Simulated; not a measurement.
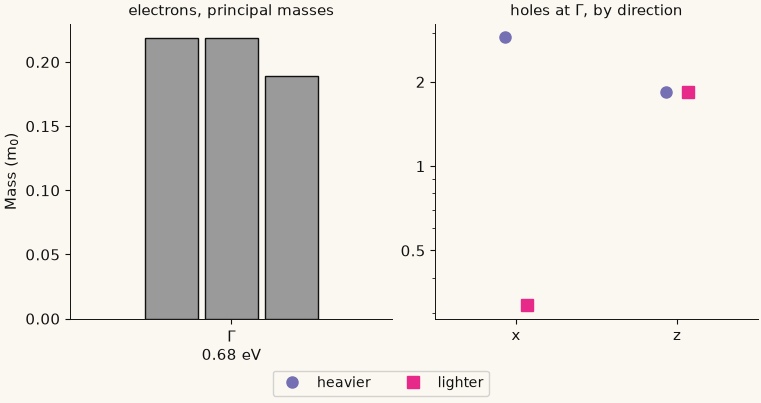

Effective masses at the band extrema of wurtzite CuCl, space group P6_3mc (No. 186), 4 atoms in the cell, in a cell relaxed beforehand (a = 3.657 Å, c = 6.093 Å (hexagonal axes)), in units of the free-electron mass, from finite differences of the levels. Left, the three principal masses of each conduction valley, with its energy above the valence top; right, the masses of the bands that meet at the valence top.

Level of theory: LDA, all-electron LAPW, no spin polarisation, no spin-orbit coupling, 8×8×4 k mesh.

Question: What are the masses of the lowest valley?

Answer: It lies at Γ, 0.68 eV above the valence top, with one mass of 0.189 and two of 0.219. Its 1 equivalent valley gives a density-of-states mass N^(2/3) (m1 m2 m3)^(1/3) = 0.208.

Question: How do the hole masses depend on direction?

Answer: Along x (in the plane) 2.89 and 0.319; along z (along c) 1.84 and 1.84.

Not shown: a further valence band at Γ, 0.074 eV under the top. Spin-orbit coupling would mix bands so close.

LDA, GGA and most meta-GGA functionals understate gaps. The usual form of CuCl is zincblende. Without spin-orbit coupling the bands that meet at the top aren't the heavy and light holes of experiment. An understated gap makes light masses too light.

A run of the calculation behind this (4 atoms in its input) took 30 s on one thread of Intel Xeon Platinum 8488C (Sapphire Rapids), with a peak memory of 0.41 GiB. Launch command: `dft run input.yaml --threads 1 --pin off --max-ram 3072MiB --backend cpu --events-out ev --progress --plain --runs-dir out`. The host was shared, so the time is rough. The program was a development build.
